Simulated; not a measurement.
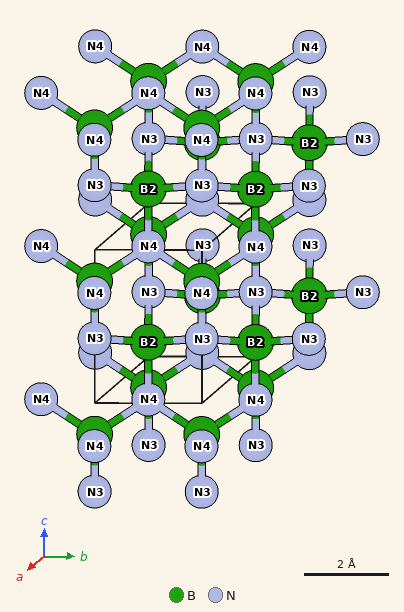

The starting point is a symmetric starting cell of BN. A ball-and-stick model of the cell of the calculation, repeated 2 × 2 × 2 with one cell outlined, seen from a free direction.

Method: DFT PBE, scalar-relativistic, plane waves, PAW. (plane-wave cutoff 420 eV; k-point mesh 12 × 12 × 6; occupations gaussian; smearing width 0.02 eV; no spin polarisation)

Change: A single atom, N3, is moved by 0.05 Å along +c. No relaxation follows. The starting cell wasn't computed here and needn't be at equilibrium, so the pressure needn't be due to the change alone.

Input file:
```yaml
crystal:
  lattice:
    - [2.5539396017, 0.0, 0.0]
    - [-1.2769698009, 2.2117765748, 0.0]
    - [0.0, 0.0, 4.226855]
  atoms:
    - { symbol: B, position: [0.66666667, 0.33333333, 0.999724] }
    - { symbol: B, position: [0.33333333, 0.66666667, 0.499724] }
    - { symbol: "N", position: [0.66666667, 0.33333333, 0.6359222133] }
    - { symbol: "N", position: [0.33333333, 0.66666667, 0.125276] }
basis:
  ecutwfc: 420
kpoints:
  mp_grid: { grid: [12, 12, 6] }
hamiltonian:
  xc: pbe
scf:
  occupations: { method: gaussian, width: 0.02 }
output:
  forces: true
  stress: true
  eigenvalues: true
  populations: true
```

Launched with:
```bash
dft run input.yaml --threads 1 --pin off --max-ram 1331MiB --backend cpu --events-out ev --progress --plain --runs-dir out
```

Predict the response.

Answer. Some distances before and after: B–N 1.583 → 1.538 to 1.583 Å, B–N 1.567 → 1.567 to 1.583 Å. The space group (tolerance 0.01 Å) goes from P6_3mc (No. 186) to P3m1 (No. 156). The pressure is 0.1 GPa (not all of it need come from the change, since the unchanged cell can be under pressure at this level too). The largest force is 1.8 eV/Å, on N3, along −c. The forces mostly point back along the displacements (cosine −0.86).

The PBE single point behind this (4 atoms in its input) took 6.8 s (wall time) on one thread (processor not recorded). The program was a development build.
